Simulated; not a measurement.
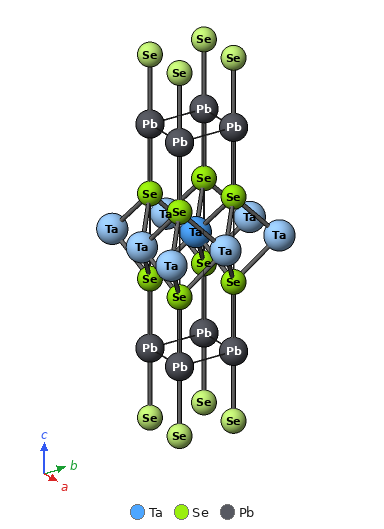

Ball-and-stick representation of a periodic structure, projected slightly off an axis. Atoms at the boundary of the simulation cell (the box) are drawn once for each face, edge or corner they touch. Atoms outside the box are added where they are bonded to one inside, in fainter colours.

```
CELL_PARAMETERS angstrom
3.48166 0.00000 0.00000
-1.74083 3.01521 0.00000
0.00000 0.00000 9.46323
ATOMIC_POSITIONS crystal
Ta 0.33330 0.66670 0.50000
Se 0.00000 0.00000 0.31000
Se 0.00000 0.00000 0.69000
Pb 0.00000 0.00000 0.00000
```

The calculation used DFT, PAW plane waves, r2SCAN, with a basis cut at 500 eV, an 11×11×4 mesh of k-points, Fermi-Dirac smearing of 0.1 eV, no spin polarisation.

Q: What does a Bader analysis give?

A: Ta +1.46 e; Pb +0.34 e; Se -0.90 e.

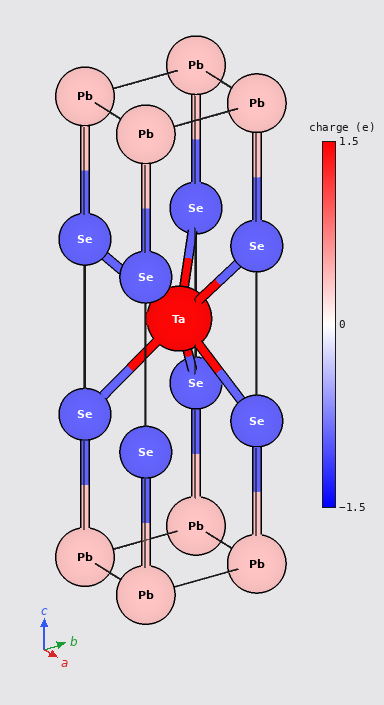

The atoms coloured by those charges.

Provenance: a structure as deposited in the Crystallography Open Database, scaled to 103.7 % of the listed volume; not relaxed. A calculation with the program used it as input.

At this level of theory the cell isn't at rest (stretched, at -5 GPa and force components up to 2.1 eV/Å), so its distances can differ from those at equilibrium, the more so the softer the solid.

Run time: the run behind this (4 atoms in its input) needed 82 s on one thread (processor not recorded). The program was a development build.
